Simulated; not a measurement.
**Geometry relaxation, with input and output: YOF (part 1 of 2)**

System: YOF (6 atoms in the cell).
Method: DFT PBE, scalar-relativistic, plane waves, PAW, no spin polarisation.

The structure derives from an entry of the Crystallography Open Database. It belongs to a series of runs on one base structure; here: relaxed kmesh: [3, 3, 3] Gamma-centred.

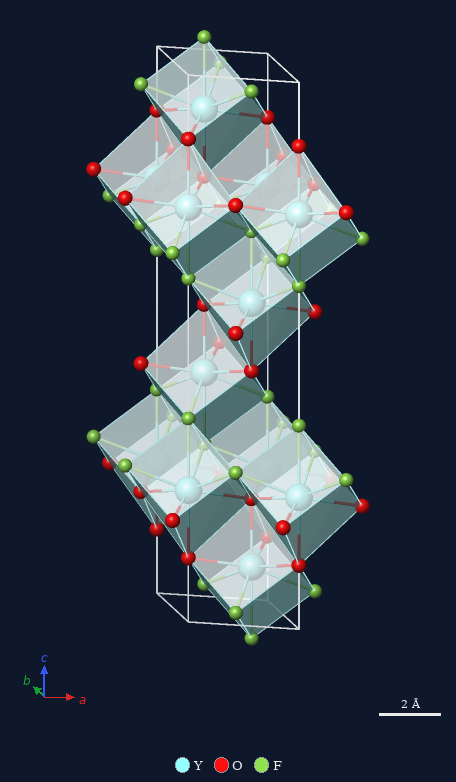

Fig. 1: The starting structure (polyhedral view of the cell 3 times as large as that of the calculation, set on its symmetry axes, seen slightly off an axis; polyhedra are completed across the faces of the cell).

The input:
```yaml
crystal:
  lattice:
    - [1.8985003338, 1.0960996788, 6.29667]
    - [-1.8985003338, 1.0960996788, 6.29667]
    - [0.0, -2.1921993576, 6.29667]
  atoms:
    - { symbol: "Y", position: [0.2412, 0.2412, 0.2412] }
    - { symbol: "Y", position: [0.7588, 0.7588, 0.7588] }
    - { symbol: O, position: [0.117, 0.117, 0.117] }
    - { symbol: O, position: [0.883, 0.883, 0.883] }
    - { symbol: F, position: [0.372, 0.372, 0.372] }
    - { symbol: F, position: [0.628, 0.628, 0.628] }
basis:
  ecutwfc: 420
kpoints:
  mp_grid: { grid: [3, 3, 3] }
hamiltonian:
  xc: pbe
scf:
  occupations: { method: gaussian, width: 0.02 }
output:
  forces: true
  stress: true
  eigenvalues: true
relax:
  adjacent_minimum: "off"
  f_tol: 0.01
  max_steps: 60
  cell: { stress_tol: 0.05 }
```

Command:
```bash
dft run input.yaml --threads 1 --pin off --max-ram 2560MiB --backend cpu --events-out ev --progress --plain --runs-dir out
```

The program's output:
```
basis.fft_grid_basis auto: the FFT boxes are laid along the combinations [[1, 0, -1], [0, 1, -1], [0, 0, 1]] of the cell's own vectors, 3.797, 3.797 and 6.667 Å long. The dense box has 27×27×45 points. Along the cell's own vectors, as sized, it would have 45×45×45, 2.78 times as many. Of the 12 symmetry operations that the crystal satisfies within crystal.symmetry.tolerance (time reversal apart; of a slab, those that keep its plane) the dense box along the cell's own vectors carries 12, and the one as laid loses 8 of those. basis.fft_grid_basis: typed keeps the cell's own vectors: state it where this run's energies or levels are differenced outside the engine with another run's, or held beside a run that keeps those vectors.
Engine: dft, x86_64-unknown-linux-gnu
Pseudopotentials: kind: paw
Pseudopotential: Y, paw, valence charge 11, recommended cutoff 420 eV (normal), Y.paw
Pseudopotential: O, paw, valence charge 6, recommended cutoff 420 eV (normal), O.paw
Pseudopotential: F, paw, valence charge 7, recommended cutoff 420 eV (normal), F.paw
Functional definition: PBE
  parameter kappa = 0.804
  parameter beta = 0.06672455060314922
  exchange = pbe_x(kappa = kappa, mu = beta*pi^2/3)
  correlation = pbe_c(beta = beta)
Crystal: 6 atoms, lattice volume = 78.618 Å³
Basis set: ecut = 420 eV, 1533 PW (Γ), FFT grids on a1−a3, a2−a3, a3, exchange–correlation on 54×54×90 points (8 copies of the dense FFT grid, shifted against one another)
Bands: 30, of which v1, the nominal top of the filled ones, is band 24 counted from 1 (23 counted from 0)
Symmetry: 12 space group operations
Space group: R-3m (ITA 166), of the structure as read, at distance tolerance 4.3e-5 Å
k-points: 6 of 27
Non-local potential: Y, projectors of the file, l = 0: 3, l = 1: 2, l = 2: 2, l = 3: 1
Non-local potential: O, projectors of the file, l = 0: 2, l = 1: 2, l = 2: 1
Non-local potential: F, projectors of the file, l = 0: 2, l = 1: 2, l = 2: 1
PAW form: soft (Blöchl's): semilocal exchange-correlation on the pseudo side does not see the compensation charge
PAW one-centre angular grid: Y, 590 points (default); XC on 64 Gauss nodes
PAW one-centre angular grid: O, 110 points (default); XC on 64 Gauss nodes
PAW one-centre angular grid: F, 110 points (default); XC on 64 Gauss nodes
Initial density: superposition of atomic densities (neutral atoms: chi_scale 0, normalization atom), corrected by the library's trained network
Initial wavefunctions: pseudopotential atomic-orbital guess
Functional: x = pbe(κ = 0.804, μ = 0.2195149727645171), c = pbe(β = 0.06672455060314922)
SCF iter   1: F=—  HF=-10461.557970 eV  |F-HF|=—  |Δ(HF+E_count)|=         —  Δρ=1.69e-3  dr2=2.80e-3  ethr=1.77e-3  ⟨swp⟩=5.7  Hψ=759  notcnv=0
preconditioner: auto → Resta (q_TF=auto, 2.513 Å⁻¹)  ε∞=3.7  [insulator: Δε(μ)=4.924 eV  Ē_g=16.983 eV  σ=0.020 eV  W_gap=1.00  n_scr=22 (ndim 8)  ℏωp=27.8 eV  f_vac=0.058  D(μ)=0.00/eV (n_scr^D=0)  ε∞_Penn≈3.7]
SCF iter   2: F=—  HF=-10461.556998 eV  |F-HF|=—  |Δ(HF+E_count)|=   9.72e-4  Δρ=1.00e-3  dr2=6.12e-4  ethr=5.83e-6  ⟨swp⟩=2.0  Hψ=353  notcnv=0  defer=5
SCF iter   3: F=—  HF=-10461.557121 eV  |F-HF|=—  |Δ(HF+E_count)|=   1.23e-4  Δρ=3.75e-4  dr2=1.92e-4  ethr=1.28e-6  ⟨swp⟩=2.3  Hψ=284  notcnv=0  defer=5
SCF iter   4: F=—  HF=-10461.557139 eV  |F-HF|=—  |Δ(HF+E_count)|=   1.79e-5  Δρ=1.36e-4  dr2=9.76e-6  ethr=4.01e-7  ⟨swp⟩=2.2  Hψ=287  notcnv=0  defer=5
SCF iter   5: F=—  HF=-10461.557015 eV  |F-HF|=—  |Δ(HF+E_count)|=   1.24e-4  Δρ=6.20e-5  dr2=1.98e-6  ethr=2.03e-8  ⟨swp⟩=2.0  Hψ=301  notcnv=0  defer=5
SCF iter   6: F=—  HF=-10461.557017 eV  |F-HF|=—  |Δ(HF+E_count)|=   1.27e-6  Δρ=1.69e-5  dr2=2.13e-7  ethr=4.12e-9  ⟨swp⟩=2.0  Hψ=243  notcnv=0  defer=5
SCF iter   7: F=-10461.557017 eV  HF=-10461.557017 eV  |F-HF|=3.44e-8  |Δ(HF+E_count)|=   2.69e-7  Δρ=5.20e-6  dr2=2.61e-8  ethr=2.08e-10  ⟨swp⟩=8.0  Hψ=732  notcnv=0
SCF 1 converged in 7 iterations: F = -10461.557017 eV  dr2 = 2.61e-8
  greatest PAW one-centre occupation: 0.993 electrons in one spin orbital (limit 2), on the Y atom at site 1 (counted from 0), in its partial waves of l = 0
relax step   1: F+E_penalty+E_count = -10461.55701685 eV  Δ(F+E_penalty+E_count) = +0.000e0 eV  max|allowed force component| = 9.891e-1 eV/Å  Δτ_max = 0.0000 Å  P = +3.306 GPa  Ω = 78.618 Å³  (7 SCF iters, dr2 threshold 1.00e-7 eV, accepted)
Crystal: 6 atoms, lattice volume = 80.900 Å³
Basis set: ecut = 420 eV, 1581 PW (Γ), FFT grids on a1−a3, a2−a3, a3, exchange–correlation on 54×54×90 points (8 copies of the dense FFT grid, shifted against one another)
Initial density: handed on by an earlier stage of this run
Initial wavefunctions: those handed on with the density
iter 1 solved again at ethr=1.81e-4 eV; its pass at ethr=3.10e-3 eV (dr2=8.67e-2 eV) is discarded
SCF iter   1: F=—  HF=-10461.564031 eV  |F-HF|=—  |Δ(HF+E_count)|=         —  Δρ=1.19e-2  dr2=8.61e-2  ethr=1.81e-4  ⟨swp⟩=1.2  Hψ=985  notcnv=0
preconditioner: auto → Resta (q_TF=auto, 2.501 Å⁻¹)  ε∞=3.6  [insulator: Δε(μ)=5.067 eV  Ē_g=16.860 eV  σ=0.020 eV  W_gap=1.00  n_scr=28 (ndim 8)  ℏωp=27.4 eV  f_vac=0.064  D(μ)=0.00/eV (n_scr^D=0)  ε∞_Penn≈3.6]
SCF iter   2: F=—  HF=-10461.547048 eV  |F-HF|=—  |Δ(HF+E_count)|=   1.70e-2  Δρ=6.27e-3  dr2=2.68e-2  ethr=1.79e-4  ⟨swp⟩=3.0  Hψ=287  notcnv=0
SCF iter   3: F=—  HF=-10461.543235 eV  |F-HF|=—  |Δ(HF+E_count)|=   3.81e-3  Δρ=3.00e-3  dr2=6.37e-3  ethr=5.59e-5  ⟨swp⟩=2.0  Hψ=299  notcnv=0
SCF iter   4: F=—  HF=-10461.542026 eV  |F-HF|=—  |Δ(HF+E_count)|=   1.21e-3  Δρ=6.80e-4  dr2=3.35e-4  ethr=1.33e-5  ⟨swp⟩=2.0  Hψ=300  notcnv=0
SCF iter   5: F=—  HF=-10461.542328 eV  |F-HF|=—  |Δ(HF+E_count)|=   3.02e-4  Δρ=1.32e-4  dr2=1.92e-5  ethr=6.99e-7  ⟨swp⟩=2.3  Hψ=272  notcnv=0
SCF iter   6: F=—  HF=-10461.542353 eV  |F-HF|=—  |Δ(HF+E_count)|=   2.42e-5  Δρ=7.67e-5  dr2=3.11e-6  ethr=4.00e-8  ⟨swp⟩=2.0  Hψ=261  notcnv=0
SCF iter   7: F=—  HF=-10461.542353 eV  |F-HF|=—  |Δ(HF+E_count)|=   9.73e-7  Δρ=3.31e-5  dr2=6.42e-7  ethr=1.25e-9  ⟨swp⟩=7.2  Hψ=816  notcnv=0
SCF iter   8: F=-10461.542354 eV  HF=-10461.542354 eV  |F-HF|=7.02e-8  |Δ(HF+E_count)|=   2.62e-7  Δρ=6.71e-6  dr2=5.07e-8  ethr=1.25e-9  ⟨swp⟩=5.0  Hψ=673  notcnv=0
SCF 2 converged in 8 iterations: F = -10461.542354 eV  dr2 = 5.07e-8
relax step   2: F+E_penalty+E_count = -10461.54235383 eV  Δ(F+E_penalty+E_count) = +1.466e-2 eV  max|allowed force component| = 1.039e0 eV/Å  Δτ_max = 0.1614 Å  P = -1.431 GPa  Ω = 80.900 Å³  energy of the carried Pulay correction = -8.356e-3 eV  (8 SCF iters, dr2 threshold 6.00e-7 eV, rejected (line search))
Crystal: 6 atoms, lattice volume = 80.268 Å³
Basis set: ecut = 420 eV, 1563 PW (Γ), FFT grids on a1−a3, a2−a3, a3, exchange–correlation on 54×54×90 points (8 copies of the dense FFT grid, shifted against one another)
iter 1 solved again at ethr=4.95e-5 eV; its pass at ethr=3.10e-3 eV (dr2=2.38e-2 eV) is discarded
SCF iter   1: F=—  HF=-10461.672284 eV  |F-HF|=—  |Δ(HF+E_count)|=         —  Δρ=7.00e-3  dr2=2.47e-2  ethr=4.95e-5  ⟨swp⟩=1.8  Hψ=1007  notcnv=0
preconditioner: auto → Resta (q_TF=auto, 2.504 Å⁻¹)  ε∞=3.6  [insulator: Δε(μ)=5.013 eV  Ē_g=16.904 eV  σ=0.020 eV  W_gap=1.00  n_scr=22 (ndim 8)  ℏωp=27.5 eV  f_vac=0.059  D(μ)=0.00/eV (n_scr^D=0)  ε∞_Penn≈3.6]
SCF iter   2: F=—  HF=-10461.667542 eV  |F-HF|=—  |Δ(HF+E_count)|=   4.74e-3  Δρ=3.42e-3  dr2=5.69e-3  ethr=4.95e-5  ⟨swp⟩=2.0  Hψ=252  notcnv=0
SCF iter   3: F=—  HF=-10461.666923 eV  |F-HF|=—  |Δ(HF+E_count)|=   6.19e-4  Δρ=1.64e-3  dr2=1.88e-3  ethr=1.19e-5  ⟨swp⟩=2.2  Hψ=306  notcnv=0
SCF iter   4: F=—  HF=-10461.666670 eV  |F-HF|=—  |Δ(HF+E_count)|=   2.53e-4  Δρ=3.35e-4  dr2=1.29e-4  ethr=3.92e-6  ⟨swp⟩=2.0  Hψ=256  notcnv=0
SCF iter   5: F=—  HF=-10461.666706 eV  |F-HF|=—  |Δ(HF+E_count)|=   3.67e-5  Δρ=8.19e-5  dr2=7.48e-6  ethr=2.68e-7  ⟨swp⟩=2.7  Hψ=285  notcnv=0
SCF iter   6: F=—  HF=-10461.666986 eV  |F-HF|=—  |Δ(HF+E_count)|=   2.80e-4  Δρ=2.57e-5  dr2=4.24e-7  ethr=1.56e-8  ⟨swp⟩=2.0  Hψ=324  notcnv=0
SCF iter   7: F=—  HF=-10461.666987 eV  |F-HF|=—  |Δ(HF+E_count)|=   1.33e-6  Δρ=1.92e-5  dr2=1.78e-7  ethr=8.83e-10  ⟨swp⟩=2.0  Hψ=312  notcnv=0
SCF iter   8: F=—  HF=-10461.666987 eV  |F-HF|=—  |Δ(HF+E_count)|=   2.93e-9  Δρ=4.78e-6  dr2=1.14e-8  ethr=3.72e-10  ⟨swp⟩=2.0  Hψ=310  notcnv=0
SCF iter   9: F=—  HF=-10461.666987 eV  |F-HF|=—  |Δ(HF+E_count)|=   1.37e-8  Δρ=7.70e-7  dr2=4.13e-10  ethr=2.37e-11  ⟨swp⟩=2.0  Hψ=312  notcnv=0
SCF iter  10: F=-10461.666987 eV  HF=-10461.666987 eV  |F-HF|=1.46e-11  |Δ(HF+E_count)|=   1.33e-9  Δρ=1.11e-7  dr2=8.41e-12  ethr=1.00e-12  ⟨swp⟩=5.0  Hψ=694  notcnv=0
SCF 3 converged in 10 iterations: F = -10461.666987 eV  dr2 = 8.41e-12
relax step   3: F+E_penalty+E_count = -10461.66698738 eV  Δ(F+E_penalty+E_count) = -1.100e-1 eV  max|allowed force component| = 1.502e-1 eV/Å  Δτ_max = 0.0787 Å  P = +0.129 GPa  Ω = 80.268 Å³  energy of the carried Pulay correction = -6.067e-3 eV  (10 SCF iters, accepted)
Crystal: 6 atoms, lattice volume = 80.388 Å³
iter 1 solved again at ethr=2.01e-6 eV; its pass at ethr=3.10e-3 eV (dr2=9.66e-4 eV) is discarded
SCF iter   1: F=—  HF=-10461.669195 eV  |F-HF|=—  |Δ(HF+E_count)|=         —  Δρ=1.29e-3  dr2=1.14e-3  ethr=2.01e-6  ⟨swp⟩=2.3  Hψ=938  notcnv=0
preconditioner: auto → Resta (q_TF=auto, 2.504 Å⁻¹)  ε∞=3.6  [insulator: Δε(μ)=4.991 eV  Ē_g=16.897 eV  σ=0.020 eV  W_gap=1.00  n_scr=22 (ndim 8)  ℏωp=27.5 eV  f_vac=0.060  D(μ)=0.00/eV (n_scr^D=0)  ε∞_Penn≈3.6]
SCF iter   2: F=—  HF=-10461.668881 eV  |F-HF|=—  |Δ(HF+E_count)|=   3.13e-4  Δρ=6.55e-4  dr2=3.04e-4  ethr=2.01e-6  ⟨swp⟩=2.7  Hψ=303  notcnv=0
SCF iter   3: F=—  HF=-10461.669067 eV  |F-HF|=—  |Δ(HF+E_count)|=   1.86e-4  Δρ=2.93e-4  dr2=5.54e-5  ethr=6.34e-7  ⟨swp⟩=2.0  Hψ=273  notcnv=0
SCF iter   4: F=—  HF=-10461.669055 eV  |F-HF|=—  |Δ(HF+E_count)|=   1.20e-5  Δρ=6.41e-5  dr2=2.12e-6  ethr=1.15e-7  ⟨swp⟩=2.0  Hψ=264  notcnv=0
SCF iter   5: F=-10461.669056 eV  HF=-10461.669056 eV  |F-HF|=6.84e-8  |Δ(HF+E_count)|=   3.33e-7  Δρ=1.20e-5  dr2=8.95e-8  ethr=1.25e-9  ⟨swp⟩=5.3  Hψ=765  notcnv=0
SCF 4 converged in 5 iterations: F = -10461.669056 eV  dr2 = 8.95e-8
relax step   4: F+E_penalty+E_count = -10461.66905574 eV  Δ(F+E_penalty+E_count) = -2.068e-3 eV  max|allowed force component| = 6.544e-2 eV/Å  Δτ_max = 0.0110 Å  P = -0.102 GPa  Ω = 80.388 Å³  energy of the carried Pulay correction = -6.501e-3 eV  (5 SCF iters, dr2 threshold 6.00e-7 eV, accepted)
Crystal: 6 atoms, lattice volume = 80.320 Å³
iter 1 solved again at ethr=6.52e-7 eV; its pass at ethr=3.10e-3 eV (dr2=3.13e-4 eV) is discarded
SCF iter   1: F=—  HF=-10461.669296 eV  |F-HF|=—  |Δ(HF+E_count)|=         —  Δρ=5.08e-4  dr2=3.14e-4  ethr=6.52e-7  ⟨swp⟩=1.5  Hψ=769  notcnv=0
preconditioner: auto → Resta (q_TF=auto, 2.504 Å⁻¹)  ε∞=3.6  [insulator: Δε(μ)=4.992 eV  Ē_g=16.900 eV  σ=0.020 eV  W_gap=1.00  n_scr=22 (ndim 8)  ℏωp=27.5 eV  f_vac=0.059  D(μ)=0.00/eV (n_scr^D=0)  ε∞_Penn≈3.6]
SCF iter   2: F=—  HF=-10461.669223 eV  |F-HF|=—  |Δ(HF+E_count)|=   7.28e-5  Δρ=2.14e-4  dr2=4.76e-5  ethr=6.52e-7  ⟨swp⟩=2.0  Hψ=225  notcnv=0
SCF iter   3: F=—  HF=-10461.669493 eV  |F-HF|=—  |Δ(HF+E_count)|=   2.70e-4  Δρ=1.08e-4  dr2=1.11e-5  ethr=9.92e-8  ⟨swp⟩=2.0  Hψ=298  notcnv=0
SCF iter   4: F=—  HF=-10461.669491 eV  |F-HF|=—  |Δ(HF+E_count)|=   2.39e-6  Δρ=2.67e-5  dr2=3.90e-7  ethr=2.32e-8  ⟨swp⟩=2.2  Hψ=265  notcnv=0
SCF iter   5: F=-10461.669491 eV  HF=-10461.669491 eV  |F-HF|=4.77e-9  |Δ(HF+E_count)|=   5.29e-8  Δρ=6.67e-6  dr2=2.95e-8  ethr=5.58e-10  ⟨swp⟩=5.2  Hψ=760  notcnv=0
SCF 5 converged in 5 iterations: F = -10461.669491 eV  dr2 = 2.95e-8
relax step   5: F+E_penalty+E_count = -10461.66949082 eV  Δ(F+E_penalty+E_count) = -4.351e-4 eV  max|allowed force component| = 1.113e-2 eV/Å  Δτ_max = 0.0027 Å  P = +0.075 GPa  Ω = 80.320 Å³  energy of the carried Pulay correction = -6.255e-3 eV  (5 SCF iters, dr2 threshold 2.68e-7 eV, accepted)
Crystal: 6 atoms, lattice volume = 80.362 Å³
iter 1 solved again at ethr=6.00e-8 eV; its pass at ethr=3.10e-3 eV (dr2=2.88e-5 eV) is discarded
SCF iter   1: F=—  HF=-10461.669105 eV  |F-HF|=—  |Δ(HF+E_count)|=         —  Δρ=1.68e-4  dr2=2.85e-5  ethr=6.00e-8  ⟨swp⟩=2.5  Hψ=900  notcnv=0
preconditioner: auto → Resta (q_TF=auto, 2.504 Å⁻¹)  ε∞=3.6  [insulator: Δε(μ)=4.985 eV  Ē_g=16.899 eV  σ=0.020 eV  W_gap=1.00  n_scr=22 (ndim 8)  ℏωp=27.5 eV  f_vac=0.060  D(μ)=0.00/eV (n_scr^D=0)  ε∞_Penn≈3.6]
SCF iter   2: F=—  HF=-10461.669374 eV  |F-HF|=—  |Δ(HF+E_count)|=   2.69e-4  Δρ=8.03e-5  dr2=5.18e-6  ethr=5.95e-8  ⟨swp⟩=2.0  Hψ=298  notcnv=0
SCF iter   3: F=—  HF=-10461.669373 eV  |F-HF|=—  |Δ(HF+E_count)|=   1.84e-6  Δρ=3.57e-5  dr2=1.48e-6  ethr=1.08e-8  ⟨swp⟩=2.0  Hψ=252  notcnv=0
SCF iter   4: F=—  HF=-10461.669372 eV  |F-HF|=—  |Δ(HF+E_count)|=   3.35e-7  Δρ=9.01e-6  dr2=7.63e-8  ethr=3.09e-9  ⟨swp⟩=2.0  Hψ=252  notcnv=0
SCF iter   5: F=-10461.669372 eV  HF=-10461.669372 eV  |F-HF|=3.31e-9  |Δ(HF+E_count)|=   1.08e-8  Δρ=5.32e-6  dr2=1.72e-8  ethr=4.52e-11  ⟨swp⟩=5.2  Hψ=696  notcnv=0
SCF 6 converged in 5 iterations: F = -10461.669372 eV  dr2 = 1.72e-8
relax step   6: F+E_penalty+E_count = -10461.66937231 eV  Δ(F+E_penalty+E_count) = +1.185e-4 eV  max|allowed force component| = 9.480e-4 eV/Å  Δτ_max = 0.0011 Å  P = -0.006 GPa  Ω = 80.362 Å³  energy of the carried Pulay correction = -6.407e-3 eV  (5 SCF iters, dr2 threshold 2.17e-8 eV, accepted)
Basis set: ecut = 420 eV, 1563 PW (Γ), FFT grids on a1−a3, a2−a3, a3, exchange–correlation on 54×54×96 points (8 copies of the dense FFT grid, shifted against one another)
Initial wavefunctions: pseudopotential atomic-orbital guess (no wavefunctions were taken with the density)
iter 1 solved again at ethr=6.09e-8 eV; its pass at ethr=3.10e-3 eV (dr2=2.92e-5 eV) is discarded
SCF iter   1: F=—  HF=-10461.676960 eV  |F-HF|=—  |Δ(HF+E_count)|=         —  Δρ=2.54e-4  dr2=6.86e-6  ethr=6.09e-8  ⟨swp⟩=3.0  Hψ=1257  notcnv=0
preconditioner: auto → Resta (q_TF=auto, 2.504 Å⁻¹)  ε∞=3.6  [insulator: Δε(μ)=4.987 eV  Ē_g=16.899 eV  σ=0.020 eV  W_gap=1.00  n_scr=22 (ndim 8)  ℏωp=27.5 eV  f_vac=0.061  D(μ)=0.00/eV (n_scr^D=0)  ε∞_Penn≈3.6]
SCF iter   2: F=—  HF=-10461.677038 eV  |F-HF|=—  |Δ(HF+E_count)|=   7.75e-5  Δρ=1.17e-4  dr2=1.98e-6  ethr=1.43e-8  ⟨swp⟩=2.0  Hψ=312  notcnv=0
SCF iter   3: F=—  HF=-10461.677066 eV  |F-HF|=—  |Δ(HF+E_count)|=   2.81e-5  Δρ=5.05e-5  dr2=2.56e-7  ethr=4.12e-9  ⟨swp⟩=2.0  Hψ=242  notcnv=0
SCF iter   4: F=—  HF=-10461.677071 eV  |F-HF|=—  |Δ(HF+E_count)|=   4.99e-6  Δρ=8.45e-6  dr2=3.48e-8  ethr=5.34e-10  ⟨swp⟩=2.0  Hψ=264  notcnv=0
SCF iter   5: F=—  HF=-10461.677071 eV  |F-HF|=—  |Δ(HF+E_count)|=   7.31e-9  Δρ=1.18e-6  dr2=9.34e-10  ethr=7.25e-11  ⟨swp⟩=2.0  Hψ=256  notcnv=0
SCF iter   6: F=—  HF=-10461.677071 eV  |F-HF|=—  |Δ(HF+E_count)|=   2.17e-9  Δρ=3.78e-7  dr2=1.22e-10  ethr=1.95e-12  ⟨swp⟩=2.5  Hψ=318  notcnv=0
SCF iter   7: F=-10461.677071 eV  HF=-10461.677071 eV  |F-HF|=2.18e-11  |Δ(HF+E_count)|=  1.24e-10  Δρ=9.22e-8  dr2=8.85e-12  ethr=1.00e-12  ⟨swp⟩=4.0  Hψ=564  notcnv=0
SCF 7 converged in 7 iterations: F = -10461.677071 eV  dr2 = 8.85e-12
relax step   7: F+E_penalty+E_count = -10461.67707094 eV  Δ(F+E_penalty+E_count) = -7.699e-3 eV  max|allowed force component| = 8.831e-4 eV/Å  Δτ_max = 0.0000 Å  P = +0.165 GPa  Ω = 80.362 Å³  stress off target by 1.73e-1 GPa  SCF on the basis re-selected at this cell (its energy is not comparable with the rows above)  (7 SCF iters)
basis re-selected at this cell: Δ(F+E_penalty+E_count) = -7.699e-3 eV, ΔP = +0.171 GPa vs the last step (what re-selecting the basis moved, of the pressure what is left beyond the Pulay correction that the steps carried, after the strain that the cell walked since its last selection, with what the two solves' SCF thresholds leave and, on support functions, any second-order correction that the steps lacked; it is no measure of the basis error at this ecutwfc). The dense FFT grid was sized anew with the basis: this SCF ran on 27×27×48 points, the steps before it on 27×27×45, so part of this shift can come from that change (see relax.cell in the input reference). This SCF's stress stands 1.73e-1 GPa from its target on what of the cell is left free (relax.cell.stress_tol is 5.00e-2 GPa) and its largest allowed force component is 8.83e-4 eV/Å (relax.f_tol is 1.00e-2 eV/Å): not within both, so this SCF does not close the relaxation
```

Timing: the PBE cell relaxation behind this (6 atoms in its input) took 13 s on one thread of Intel Xeon at 2.7 GHz, with a peak memory of 0.36 GiB. The host was shared with other jobs. The program was a development build.
